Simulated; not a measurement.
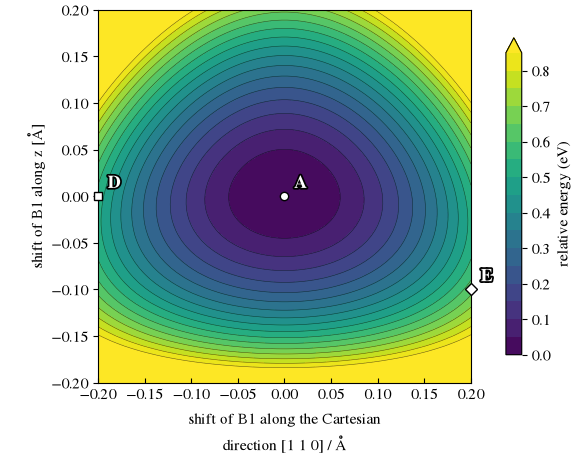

BN (Fmm2, No. 42; 2 atoms in the cell). Atom B1 is moved over a plane while all other atoms and the cell stay fixed (its periodic images move with it) (x along [1 0 0], y along [0 1 0], z along [0 0 1] of the conventional cell). The first coordinate is: shift of B1 along the Cartesian direction [1 1 0]; the second: shift of B1 along z. The grid has 5 × 5 points; 15 points were computed and 10 follow by symmetry. Points are written as (first, second). Energies: eV per cell, counted from the lowest grid point. The reference cell is the one listed in the database, not relaxed at this level. These are results of DFT PBEsol, scalar-relativistic, plane waves, PAW, not measurements. Settings: cutoff 420 eV, k-mesh 12×12×12, gaussian smearing 0.05 eV, no spin polarisation.

In the figure: filled contours, one colour for all values above the top of the scale, lettered points. Between grid points the surface is interpolated.

Rank the lettered points by energy, lowest first.

Answer. A (0.00 eV), D (0.53 eV), E (0.63 eV).
